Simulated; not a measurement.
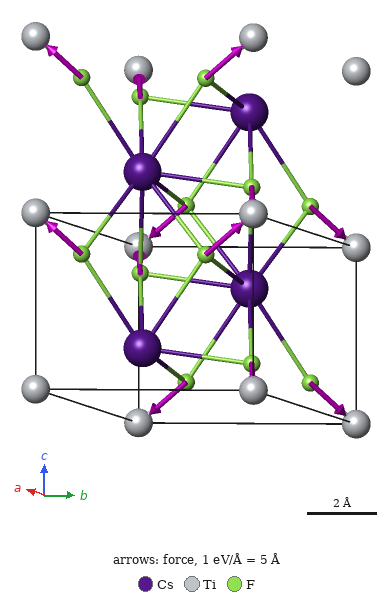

Starting geometry of solid Cs$_{2}$TiF$_{6}$ (built on the measured structure type) with the computed forces as purple arrows. A ball-and-stick model of the cell of the calculation, repeated 1 × 1 × 2 with one cell outlined, seen from a free direction.

Method: DFT, r2SCAN, plane waves, PAW.

The input:
```yaml
crystal:
  lattice:
    - [6.3161305151, 0.0, 0.0]
    - [-3.1580652575, 5.4699294797, 0.0]
    - [0.0, 0.0, 5.1946284824]
  atoms:
    - { symbol: Cs, position: [0.6666666667, 0.3333333333, 0.2981877187] }
    - { symbol: Cs, position: [0.3333333333, 0.6666666667, 0.7018122813] }
    - { symbol: Ti, position: [0.0, 0.0, 0.0] }
    - { symbol: F, position: [0.1433089258, 0.8566910742, 0.2050240041] }
    - { symbol: F, position: [0.1433089258, 0.2866178516, 0.2050240041] }
    - { symbol: F, position: [0.7133821484, 0.8566910742, 0.2050240041] }
    - { symbol: F, position: [0.8566910742, 0.1433089258, 0.7949759959] }
    - { symbol: F, position: [0.2866178516, 0.1433089258, 0.7949759959] }
    - { symbol: F, position: [0.8566910742, 0.7133821484, 0.7949759959] }
kpoints:
  mp_grid: { grid: [6, 6, 4] }
hamiltonian:
  xc: r2scan
scf:
  occupations: { method: fermi_dirac, width: 0.02 }
relax:
  f_tol: 0.005
  cell: {}
output:
  write_density: true
  write_potential: true
  elf: true
  volumetric_format: npy
```

Launched with:
```bash
dft run input.yaml --threads 2 --pin off --max-ram 29491MiB --backend cpu --events-out ev --progress --plain --runs-dir out
```

**Is this structure relaxed? If not, where do the atoms go?**

It isn't relaxed: the largest force vector, on F atoms, is 0.30 eV/Å. Measured relative to the changing cell, the final displacements run against the starting forces (cosine between the two patterns −0.86). Over 4 accepted moves (5 points after the start) the energy falls by 8.8 meV per atom. The largest force component goes from 0.25 to 0.0013 eV/Å. Pressure: −2.40 GPa at the start and 0.03 GPa at the end. The SCF was repeated once at an unchanged geometry on a basis and grid sized afresh for the cell, which shifted the energy by 0.9 meV per atom at most. The largest moves relative to the cell, 0.036 Å, are those of F4, F5, F6, F7, F8 and F9. F9 goes roughly along [−1 −2 −3]. By element the largest moves are F 0.036 Å, Cs 0.010 Å. Ti stays in place. The volume changes by −7.6 %, with a = b 6.316 → 6.205 Å (−1.8 %), c 5.195 → 4.974 Å (−4.2 %). Some distances before and after: Cs1–F7 3.314 → 3.163 Å, Cs1–F7 (another image) 3.340 → 3.254 Å, Cs1–F4 3.205 → 3.142 Å, Ti3–F4 1.895 → 1.878 Å. The space group stays P-3m1 (No. 164).

The r2SCAN relaxation behind this (9 atoms in its input) took 58 s on 2 threads (processor not recorded). The program was a development build.
